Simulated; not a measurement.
# MgZnO2 (R-3m): charge-density difference against the sublattices in Python

The task is a charge-density difference against the sublattices, for MgZnO2 (R-3m).

All numbers are computed with an electronic-structure code, driven from Python. Level of theory: DFT LDA, plane waves, PAW.

## (1) The system

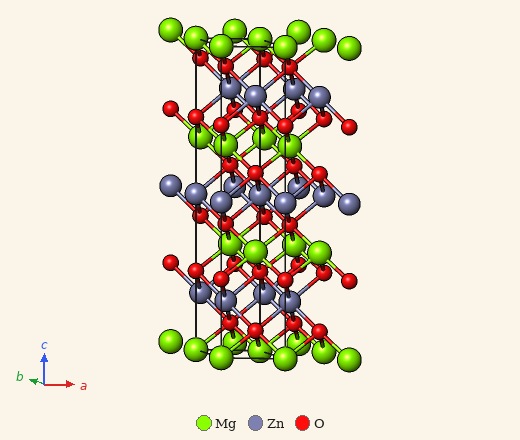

The starting structure, viewed slightly off an axis; magnesium green, zinc blue, oxygen red. 2×2×1 cells are drawn. The cell is the conventional one. Atoms on cell faces are repeated.

No structure file is read: the coordinates are typed or built in the script.

## (2) The script

The input, mgzno2.py:

```python
"""Charge transfer in MgZnO2 from a density difference."""

import dft as az
import numpy as np

SMEARING = "Fermi-Dirac"
WIDTH_EV = 0.1
CUTOFF_EV = 460
KGRID = (8, 8, 8)

VECTORS = np.array([
    [1.521814, 0.87862, 4.94647],
    [-1.521814, 0.87862, 4.94647],
    [0.0, -1.757239, 4.94647],
])
SITES = [
    ("Mg", (0.0, 0.0, 0.0)),
    ("Zn", (0.5, 0.5, 0.5)),
    ("O", (0.252913, 0.252913, 0.252913)),
    ("O", (0.747087, 0.747087, 0.747087)),
]


def on_lattice(cell):
    crystal = az.Crystal(lattice=az.Lattice.of(cell))
    for symbol, position in SITES:
        crystal = crystal.atom(symbol, position)
    return crystal


def main() -> None:
    # one cutoff and one grid for all runs, so that the fields can be subtracted
    def solve(crystal):
        return (
            crystal.calculation()
            .occupations(SMEARING, width=WIDTH_EV)
            .functional(az.Functional.LDA)
            .basis(CUTOFF_EV, grid_basis="typed")
            .kpoints(*KGRID)
            .density()
            .run(threads=1)
        )


    whole = solve(on_lattice(VECTORS))
    difference = whole.density().channels[0].density_e_per_ang3.copy()
    binding = whole.report["free_energy_ev"]
    for element in ["Mg", "Zn", "O"]:
        part = az.Crystal(lattice=az.Lattice.of(VECTORS))
        for symbol, position in SITES:
            if symbol == element:
                part = part.atom(symbol, position)
        alone = solve(part)
        difference -= alone.density().channels[0].density_e_per_ang3
        binding -= alone.report["free_energy_ev"]
        print(f"{element} sublattice: {alone.report['n_electrons']:g} electrons, {alone.report['n_iterations']} iterations")

    voxel = abs(np.linalg.det(VECTORS)) / difference.size
    print(f"energy of the crystal less its unpolarised sublattices: {binding / len(SITES):.4f} eV/atom")
    print(f"net charge of the difference {difference.sum() * voxel:.5f} e, charge moved {0.5 * np.abs(difference).sum() * voxel:.3f} e")
    print(f"extremes {difference.min():.4f} and {difference.max():.4f} e/A^3")
    for (symbol, position) in SITES:
        index = tuple(int(round(p * n)) % n for p, n in zip(position, difference.shape))
        print(f"  change of the pseudo-density at the grid point nearest {symbol}: {difference[index]:+.4f} e/A^3")


if __name__ == "__main__":
    main()
```

## (3) Running it

Run with:

```
$ python mgzno2.py
```

The program printed:

```text
Mg sublattice: 10 electrons, 6 iterations
Zn sublattice: 12 electrons, 7 iterations
O sublattice: 12 electrons, 7 iterations
energy of the crystal less its unpolarised sublattices: -4.7039 eV/atom
net charge of the difference -0.00000 e, charge moved 1.012 e
extremes -0.0783 and 0.4895 e/A^3
  change of the pseudo-density at the grid point nearest Mg: -0.0276 e/A^3
  change of the pseudo-density at the grid point nearest Zn: +0.4895 e/A^3
  change of the pseudo-density at the grid point nearest O: -0.0266 e/A^3
  change of the pseudo-density at the grid point nearest O: -0.0266 e/A^3
```

It took 7.3 s on 1 thread of Arm Neoverse V1, shared host; peak memory 0.41 GiB.

## (4) What the script built

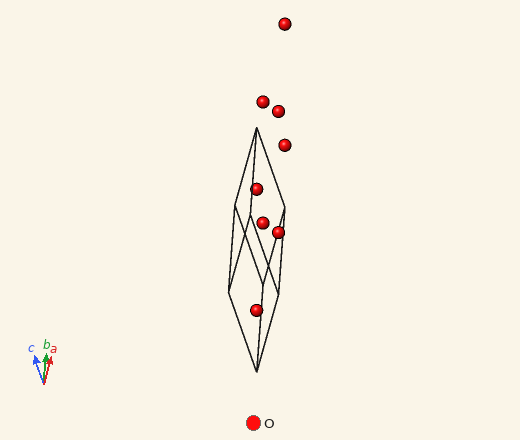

The cell of run 4 as the script built it (2 atoms; oxygen red).

## (5) What each run gave

One row for each of the 4 runs:

```tsv
run	system	energy (eV/atom)	volume (Å³/atom)	SCF cycles	CPU time (s)
1	MgZnO2 (4 atoms)	-1565.4284	9.92	6	2.6
2	Mg (1 atom)	-1901.0813	39.68	6	1.1
3	Zn (1 atom)	-3245.1619	39.68	7	1.5
4	O (2 atoms)	-548.3275	19.84	7	1.3
```

Energies are free energies F = E - TS of the smeared occupations. Totals carry meaning only in balanced differences at one level of theory.

## (6) Outcome

| quantity | value |
| --- | --- |
| charge moved | 1.012 e |
| crystal less its sublattices | -4.7039 eV/atom |
| runs compared | 4 |

All 4 runs converged (6 to 7 cycles). Densities and potentials on the grid are those of the valence electrons, and inside the cores they hang on the potentials used. This cell is a computed structure, which may not be the phase found in nature. The fields are smooth valence densities, so values at the nuclei aren't all-electron ones; the sublattices are artificial, unpolarised references.
